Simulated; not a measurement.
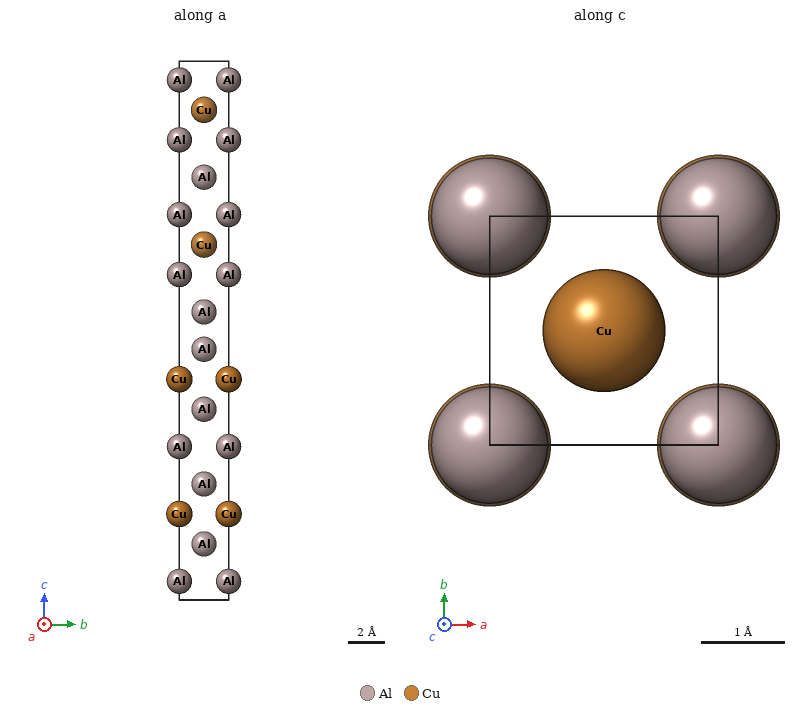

Spheres-only representation of a periodic structure, projected along the a axis and along the c axis. Atoms at the boundary of the conventional unit cell (the box) are drawn once for each face, edge or corner they touch.

Al3Cu, space group I4mm (No. 107), a = 2.77 Å, b = 2.77 Å, c = 30.37 Å, α = 90.00°, β = 90.00°, γ = 90.00°.

All computed values are from DFT r2SCAN, scalar-relativistic, plane waves, PAW. Settings: plane-wave cutoff 500 eV, k-points about 0.14 Å⁻¹ apart, Gaussian smearing of 0.15 eV, no spin polarisation.

How large a gap does the method give, if there is one?

Answer. No gap: in this calculation bands cross the Fermi level.

Which way would the volume go on relaxing?

Answer. The computed pressure is 5.5 GPa (compressed: it would expand). The stress isn't hydrostatic: its largest component is 14.5 GPa in size.

It goes back to a structure listed in the Materials Project. The cell was then strained or its atoms displaced on purpose. A calculation with the program used it as input.

At this level of theory the run's own cell isn't at rest (compressed, at 5 GPa and forces up to 5.8 eV/Å), so its distances can differ from those at equilibrium, the more so the softer the solid.

The r2SCAN single point behind this (8 atoms in its input) took 2.5 min of wall time on 2 threads of virtual AMD Turin (Zen 5), with a peak memory of 1.3 GiB. Command: `dft run input.yaml --threads 2 --pin off --max-ram 5120MiB --backend cpu --events-out ev --progress --plain --runs-dir out`. The host was shared, so the time is rough. The program was a development build.
